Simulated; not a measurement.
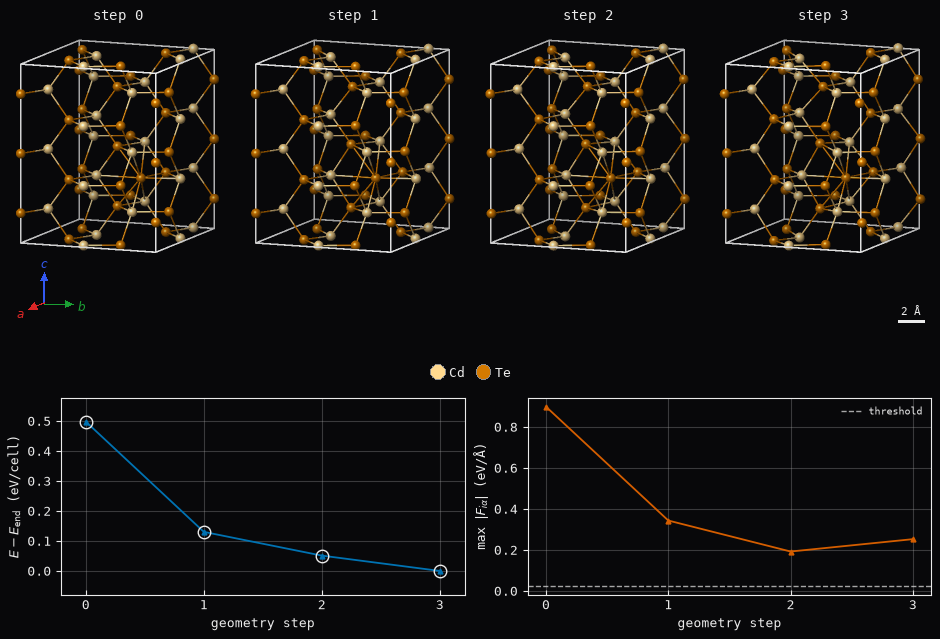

Frames of a relaxation of a defect cell of composition Cd24Te25, marked on the history of the run. A ball-and-stick model of the cell of the calculation (origin shifted), seen slightly off an axis.

Case: Te interstitial, charge +0, atoms relaxed at the host's cell.

Computed with an electronic-structure code, DFT PBE, scalar-relativistic, plane waves, PAW. Set-up: plane-wave cutoff 420 eV; k-point mesh 2 × 2 × 2; occupations gaussian; smearing width 0.01 eV; mesh shifted by (0.5, 0.5, 0.5); no spin polarisation; atoms relaxed in a fixed cell; force threshold 0.025 eV/Å; at most 45 steps.

### Describe the path.

The run was cut off at its time limit before it had confirmed the relaxation, so the last structure need not be the relaxed one. The largest moves, 0.29 Å, are those of Te atoms. By element the largest moves are Te 0.29 Å, Cd 0.27 Å. The cell stays as it was. Among the contacts that change: Te–Te 3.059 → 3.331 Å, Te–Te 3.053 → 3.220 Å, Cd–Te 2.871 → 3.018 Å, Cd–Te 3.609 → 3.487 Å. Bond angles that change, for instance: Te–Cd–Te 109.4° → 121.5°, Cd–Te–Cd 109.4° → 97.3°, Te–Cd–Te 109.3° → 120.8°. The energy falls by 0.498 eV per cell of the calculation in 3 geometry steps. The largest force component goes from 0.9 to 0.25 eV/Å. Cost: 14 min on 4 threads of Intel(R) Xeon(R) Platinum 8259CL CPU @ 2.50GHz (Skylake/Cascade Lake) (shared host), peak memory 7.2 GiB. From step 0 to 1: a Te atom moves most (0.19 Å), energy −0.368 eV per cell of the calculation. From step 1 to 2: Cd atoms move most (0.06 Å), energy −79.2 meV per cell of the calculation. From step 2 to 3: Cd atoms move most (0.11 Å), energy −51.1 meV per cell of the calculation.
